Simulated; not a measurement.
Cell and atoms:

```cif
data_structure
_symmetry_space_group_name_H-M 'P 1'
_symmetry_Int_Tables_number 1
_cell_length_a 4.3938
_cell_length_b 6.2138
_cell_length_c 25.9846
_cell_angle_alpha 90.000
_cell_angle_beta 90.000
_cell_angle_gamma 90.000
_cell_volume 709.45
loop_
_atom_site_label
_atom_site_type_symbol
_atom_site_fract_x
_atom_site_fract_y
_atom_site_fract_z
_atom_site_occupancy
Ga1 Ga 0.50000 0.44337 0.30867 1
Sb1 Sb 0.00000 0.23517 0.27811 1
Ga2 Ga 0.00000 0.02157 0.36900 1
Sb2 Sb 0.50000 0.77009 0.37500 1
Ga3 Ga 0.50000 0.51540 0.45963 1
Sb3 Sb 0.00000 0.26441 0.45575 1
Ga4 Ga 0.00000 0.01540 0.54037 1
Sb4 Sb 0.50000 0.76441 0.54425 1
Ga5 Ga 0.50000 0.52156 0.63100 1
Sb5 Sb 0.00000 0.27009 0.62500 1
Ga6 Ga 0.00000 0.94336 0.69133 1
Sb6 Sb 0.50000 0.73517 0.72189 1
```

### What crystal do these data define?

It has the composition GaSb. The cell has 12 atoms, namely 6 Ga, 6 Sb. Ga takes three kinds of site: two a cell with three Sb in a distorted trigonal planar arrangement at 2.66 to 2.67 Å; two a cell with four Sb in a tetrahedral arrangement at 2.70 to 2.71 Å; two a cell with four Sb in a tetrahedral arrangement at 2.69 to 2.71 Å. Sb takes three kinds of site: two a cell with three Ga in a trigonal pyramidal arrangement at 2.67 to 2.71 Å; two a cell with four Ga in a distorted tetrahedral arrangement at 2.66 to 2.71 Å; two a cell with four Ga in a tetrahedral arrangement at 2.69 to 2.71 Å. The contacts within bonding distance build GaSb layers parallel to (001).

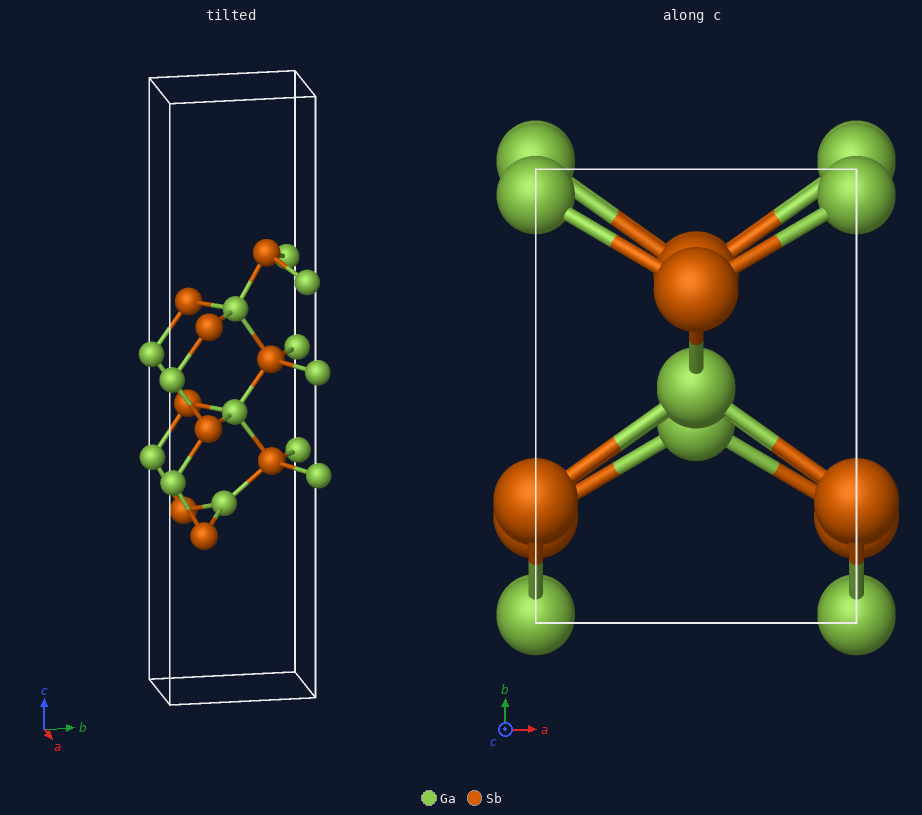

The image is a ball-and-stick drawing of a crystal, viewed slightly off an axis and along the c axis. Thin lines show the simulation cell, with boundary atoms drawn in all their periodic places. Colours: gallium green, antimony orange.

It goes back to a structure based on an entry of the Crystallography Open Database, from which, or from its relaxed cell, a slab was cut. The atoms were relaxed in a fixed cell with DFT PBE, scalar-relativistic, plane waves, PAW.

Time and hardware: the PBE relaxation behind this (12 atoms in its input) took 9.1 min of wall time on one thread of virtual AMD Turin (Zen 5), with a peak memory of 1.5 GiB. Command: `dft run input.yaml --threads 1 --pin off --max-ram 2560MiB --backend cpu --events-out ev --progress --plain --runs-dir out`. The host was shared, so the time is rough. The program was a development build.
